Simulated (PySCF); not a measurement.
Charges calculation of PbO

The run: charges calculation of PbO (P4/nmm, 4 atoms in the cell). Method and program: Kohn-Sham DFT of a periodic cell in Gaussian orbitals, LDA, DZVP-MOLOPT-HYB/GTH-HYB (UZH), no spin polarisation (PySCF 2.14.0).

The structure derives from an entry of the Crystallography Open Database.

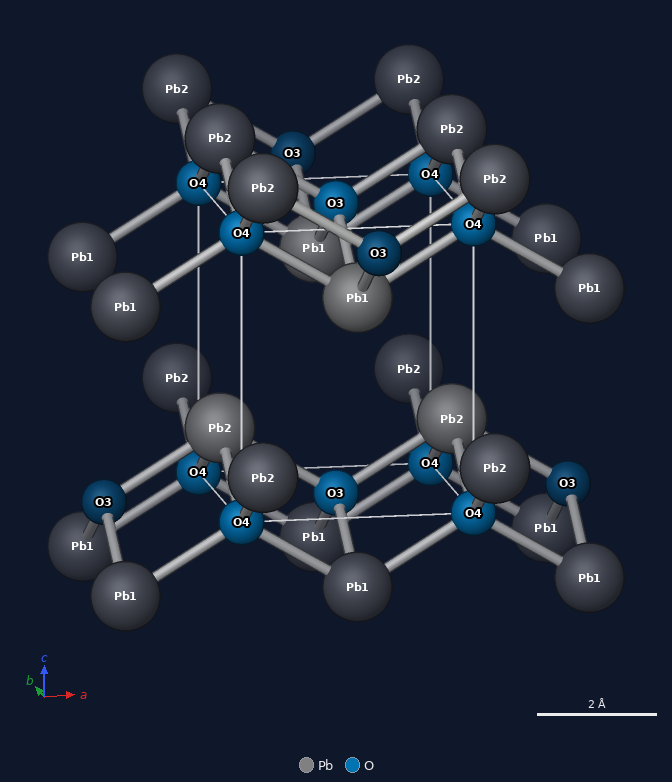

*The structure (ball-and-stick view of the cell of the calculation, seen slightly off an axis; neighbours outside the cell are drawn fainter; atoms are numbered from 1 in the order of the input). An atom can appear more than once, as a periodic image.*

### The input
```python
import json
import numpy as np
from pyscf.pbc import gto, scf, dft, df

cell = gto.Cell()
cell.basis = {'O': 'DZVP-MOLOPT-HYB-GTH-q6', 'Pb': 'DZVP-MOLOPT-HYB-GTH-q4'}
cell.pseudo = {'O': 'GTH-HYB-q6', 'Pb': 'GTH-HYB-q4'}
cell.fromfile('PbO.xyz')
cell.ke_cutoff = 310  # hartree
cell.exp_to_discard = 0.02
cell.precision = 1e-08
cell.max_memory = 5880  # MB
cell.verbose = 4
cell.build()

res = {}
kpts = cell.make_kpts([2, 2, 1])
mf = dft.KRKS(cell, kpts, xc='LDA_X,LDA_C_PW')
mf = mf.density_fit()
mf.with_df._cderi_to_save = 'cderi.h5'
mf.with_df.build(j_only=False)
mf.conv_tol = 1e-07
mf.max_cycle = 60

mf.kernel()
res.update(converged=bool(mf.converged), e_tot=mf.e_tot, nelec=cell.nelectron, nao=cell.nao, mesh=list(map(int, cell.mesh)), a=cell.lattice_vectors().tolist(), coords=cell.atom_coords().tolist(),
           mo_energy=[np.real(x).tolist() for x in mf.mo_energy], mo_occ=[np.real(x).tolist() for x in mf.mo_occ])
res.update(kpts=cell.get_scaled_kpts(kpts).tolist())
res['parts'] = {k: float(np.real(v)) for k, v in mf.scf_summary.items() if np.isscalar(v)}
json.dump(res, open('results.json', 'w'))
if not mf.converged:
    raise SystemExit('SCF not converged')

print('levels (eV)')
for i, kp in enumerate(res['kpts'][:40]):
    print('k %7.4f %7.4f %7.4f  ' % tuple(kp), ' '.join('%.3f' % (x * 27.211386) for x in res['mo_energy'][i][:15]))

# Mulliken populations
dm, s = np.asarray(mf.make_rdm1()), np.asarray(mf.get_ovlp())
sites = cell.aoslice_by_atom()[:, 2:]
tot = np.einsum('kij,kji->i', dm, s).real / len(kpts)
res['mulliken'] = [cell.atom_charge(i) - tot[a0:a1].sum() for i, (a0, a1) in enumerate(sites)]
print('Mulliken charges', np.round(res['mulliken'], 5))
res['meta_lowdin'] = mf.mulliken_meta()[1].tolist()
res['done'] = True
json.dump(res, open('results.json', 'w'))
```

### File PbO.xyz
```
4
Lattice="3.9900000000 0.0000000000 0.0000000000 0.0000000000 3.9900000000 0.0000000000 0.0000000000 0.0000000000 5.0100000000" Properties=species:S:1:pos:R:3 pbc="T T T"
Pb     1.9950000000      0.0000000000      3.8076000000
Pb     0.0000000000      1.9950000000      1.2024000000
O      1.9950000000      1.9950000000      0.0000000000
O      0.0000000000      0.0000000000      0.0000000000
```

Command:
```bash
OMP_NUM_THREADS=4 python -u run.py > log
```

### Log
```
Discarded 0 diffused primitive functions, 0 contracted functions

******** <class 'pyscf.pbc.df.df.GDF'> ********
auxbasis = None
exp_to_discard = 0.02
len(kpts) = 4
ETB for Pb: l = 0, exps = 0.13689913219298 * 2^n , n = 0..4
ETB for Pb: l = 1, exps = 0.13689913219298 * 2^n , n = 0..4
ETB for Pb: l = 2, exps = 0.13689913219298 * 2^n , n = 0..4
ETB for Pb: l = 3, exps = 0.13689913219298 * 2^n , n = 0..4
ETB for Pb: l = 4, exps = 0.13689913219298 * 2^n , n = 0..4
ETB for O: l = 0, exps = 0.2859103706451 * 2^n , n = 0..6
ETB for O: l = 1, exps = 0.2859103706451 * 2^n , n = 0..6
ETB for O: l = 2, exps = 0.2859103706451 * 2^n , n = 0..6
ETB for O: l = 3, exps = 0.2859103706451 * 2^n , n = 0..5
ETB for O: l = 4, exps = 0.2859103706451 * 2^n , n = 0..4

WARN: Even tempered Gaussians are generated as DF auxbasis for  Pb O

Drop 0 primitive fitting functions
make aux basis, num shells = 114, num cGTOs = 550
auxcell.rcut 16.88110004493184

******** <class 'pyscf.pbc.df.rsdf_builder._RSGDFBuilder'> ********
mesh = [ 9  9 11] (891 PWs)
ke_cutoff = 5.505497426146911
omega = 0.28932090694907625
exclude_d_aux = True
exclude_dd_block = True
j2c_eig_always = False
has_long_range = True

******** <class 'pyscf.pbc.dft.krks.KRKS'> ********
method = KRKS
initial guess = minao
damping factor = 0
level_shift factor = 0
DIIS = <class 'pyscf.scf.diis.CDIIS'>
diis_start_cycle = 1
diis_space = 8
diis_damp = 0
SCF conv_tol = 1e-07
SCF conv_tol_grad = None
SCF max_cycles = 60
direct_scf = True
direct_scf_tol = 1e-13

******** PBC SCF flags ********
N kpts = 4
Exchange divergence treatment (exxdiv) = ewald
    madelung (= occupied orbital energy shift) = 0.20297146257472887
    Total energy shift due to Ewald probe charge = -1/2 * Nelec*madelung = -2.02971462575
DF object = <pyscf.pbc.df.df.GDF object>
XC functionals = LDA_X,LDA_C_PW
small_rho_cutoff = 0
radial grids:
    Treutler-Ahlrichs [JCP 102, 346 (1995); DOI:10.1063/1.469408] (M4) radial grids

becke partition: Becke, JCP 88, 2547 (1988); DOI:10.1063/1.454033
pruning grids: <function nwchem_prune>
grids dens level: 3
symmetrized grids: False
atomic radii adjust function: <function treutler_atomic_radii_adjust>
Set gradient conv threshold to 0.000316228

******** <class 'pyscf.pbc.df.rsdf_builder._RSNucBuilder'> ********
mesh = [13 13 15] (2535 PWs)
ke_cutoff = 10.790774955247944
omega = 0.41611600444508473
exclude_d_aux = False
exclude_dd_block = True
j2c_eig_always = False
has_long_range = True
tot grids = 78860
cell vol = 538.245141  sum(weights) = 538.306584
nelec by numeric integration = 20.000071911927165
init E= -39.1531627028803
  HOMO = 0.0938112986037  LUMO = 0.202446209247  gap/eV = 2.95611
nelec by numeric integration = 20.00014934258318
cycle= 1 E= -38.6229646672911  delta_E= 0.53  |g|= 2.73  |ddm|= 6.81
  HOMO = 0.36205967277  LUMO = 0.369522264244  gap/eV = 0.20307
nelec by numeric integration = 19.999939302291352
cycle= 2 E= -32.5239466486636  delta_E=  6.1  |g|= 8.55  |ddm|= 17.2
  HOMO = 0.168262142838  LUMO = 0.219238018315  gap/eV = 1.38712
nelec by numeric integration = 20.000186163716005
cycle= 3 E= -39.0465917603094  delta_E= -6.52  |g|= 0.335  |ddm|= 16.4
  HOMO = 0.175032588874  LUMO = 0.196511520394  gap/eV = 0.58447
nelec by numeric integration = 20.00021003713134
cycle= 4 E= -39.0581568708192  delta_E= -0.0116  |g|= 0.14  |ddm|= 2.02
  HOMO = 0.172405279683  LUMO = 0.202098279057  gap/eV = 0.80799
nelec by numeric integration = 20.000197384281215
cycle= 5 E= -39.0607762184894  delta_E= -0.00262  |g|= 0.0125  |ddm|= 0.634
  HOMO = 0.172250990637  LUMO = 0.201821399893  gap/eV = 0.80465
nelec by numeric integration = 20.000197532782373
cycle= 6 E= -39.0607844991103  delta_E= -8.28e-06  |g|= 0.00409  |ddm|= 0.0244
  HOMO = 0.172156718457  LUMO = 0.201829232381  gap/eV = 0.80743
nelec by numeric integration = 20.000197436233393
cycle= 7 E= -39.0607854458573  delta_E= -9.47e-07  |g|= 0.00121  |ddm|= 0.00542
  HOMO = 0.172151211995  LUMO = 0.201836102401  gap/eV = 0.80777
nelec by numeric integration = 20.00019742797886
cycle= 8 E= -39.0607855186655  delta_E= -7.28e-08  |g|= 0.000348  |ddm|= 0.00132
  HOMO = 0.172145716706  LUMO = 0.201837416782  gap/eV = 0.80795
nelec by numeric integration = 20.00019741465877
cycle= 9 E= -39.0607855256714  delta_E= -7.01e-09  |g|= 3.27e-06  |ddm|= 0.000426
  HOMO = 0.172146064861  LUMO = 0.201837242089  gap/eV = 0.80794
```

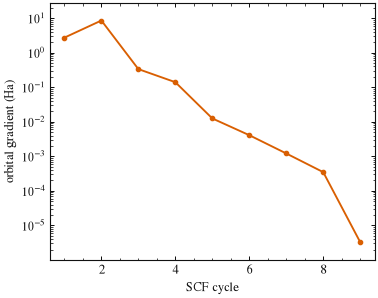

*Convergence of the self-consistent field: orbital gradient against the SCF cycle.*

The residual comes down, with one marked jump up, by a factor of about 3, at step 2.

```
nelec by numeric integration = 20.000197415542537
Extra cycle  E= -39.0607855256657  delta_E= 5.7e-12  |g|= 1.04e-05  |ddm|= 2.59e-05
converged SCF energy = -39.0607855256657
levels (eV)
k  0.0000  0.0000  0.0000   -13.567 -11.512 -2.608 -2.224 0.327 0.327 2.859 3.182 3.182 4.684 7.104 10.183 10.183 10.337 11.548
k  0.0000  0.5000  0.0000   -12.511 -12.511 -2.594 -2.594 1.353 1.353 1.679 1.679 2.927 2.928 8.048 8.048 11.432 11.432 11.462
k  0.5000  0.0000  0.0000   -12.511 -12.511 -2.594 -2.594 1.353 1.353 1.679 1.679 2.927 2.928 8.048 8.048 11.432 11.432 11.462
k  0.5000  0.5000  0.0000   -12.298 -12.298 -3.640 -3.640 1.205 1.205 3.003 3.003 3.834 3.834 5.492 5.493 9.967 9.967 12.656
Mulliken charges [ 0.99769  0.99769 -0.99769 -0.99768]
 ** Mulliken pop on meta-lowdin orthogonal AOs **
 ** Mulliken pop  **
pop of  0 Pb 6s           1.69214
pop of  0 Pb 7s           0.06387
pop of  0 Pb 6px          0.44144
pop of  0 Pb 6py          0.44143
pop of  0 Pb 6pz          0.57635
pop of  0 Pb 7px          0.00132
pop of  0 Pb 7py          0.00132
pop of  0 Pb 7pz          0.00039
pop of  0 Pb 6dxy         0.00542
pop of  0 Pb 6dyz         0.00076
pop of  0 Pb 6dz^2        0.02049
pop of  0 Pb 6dxz         0.00076
pop of  0 Pb 6dx2-y2      0.00252
pop of  1 Pb 6s           1.69214
pop of  1 Pb 7s           0.06387
pop of  1 Pb 6px          0.44143
pop of  1 Pb 6py          0.44144
pop of  1 Pb 6pz          0.57635
pop of  1 Pb 7px          0.00132
pop of  1 Pb 7py          0.00132
pop of  1 Pb 7pz          0.00039
pop of  1 Pb 6dxy         0.00542
pop of  1 Pb 6dyz         0.00076
pop of  1 Pb 6dz^2        0.02049
pop of  1 Pb 6dxz         0.00076
pop of  1 Pb 6dx2-y2      0.00252
pop of  2 O 2s            1.79265
pop of  2 O 3s            0.00174
pop of  2 O 2px           1.66476
pop of  2 O 2py           1.66476
pop of  2 O 2pz           1.60810
pop of  2 O 3px           0.00450
pop of  2 O 3py           0.00450
pop of  2 O 3pz           0.00911
pop of  2 O 3dxy          0.00018
pop of  2 O 3dyz          0.00038
pop of  2 O 3dz^2         0.00016
pop of  2 O 3dxz          0.00038
pop of  2 O 3dx2-y2       0.00059
pop of  3 O 2s            1.79265
pop of  3 O 3s            0.00174
pop of  3 O 2px           1.66476
pop of  3 O 2py           1.66476
pop of  3 O 2pz           1.60810
pop of  3 O 3px           0.00450
pop of  3 O 3py           0.00450
pop of  3 O 3pz           0.00911
pop of  3 O 3dxy          0.00018
pop of  3 O 3dyz          0.00038
pop of  3 O 3dz^2         0.00016
pop of  3 O 3dxz          0.00038
pop of  3 O 3dx2-y2       0.00059
 ** Mulliken atomic charges  **
charge of    0Pb =      0.75181
charge of    1Pb =      0.75181
charge of    2O =     -0.75181
charge of    3O =     -0.75181
```

### Results in brief

- outcome: converged
- space group (tolerance 0.01 Å): P4/nmm (129)
- electrons treated: 20
- free energy: −1062.8981 eV
- total energy: −1062.8981 eV
- Fermi energy: 4.684 eV
- gap on the k-point mesh: 0.81 eV
- hardware: 4 threads of Intel Xeon @ 2.50GHz (Skylake/Cascade Lake), 189 GiB of memory available, shared host
- wall time: 2.6 min (CPU time 9.6 min)
- peak memory: 0.68 GiB

### Remarks

Notes on the run: Even tempered Gaussians are generated as DF auxbasis for  Pb O. Points of doubt noted for this run: coarse mesh. The mesh needn't hold the band edges, so the true gap of this method can differ. Spin–orbit coupling is left out, which matters for Pb. The k-point mesh may be coarse for a cell of this size, so the results may not be converged.
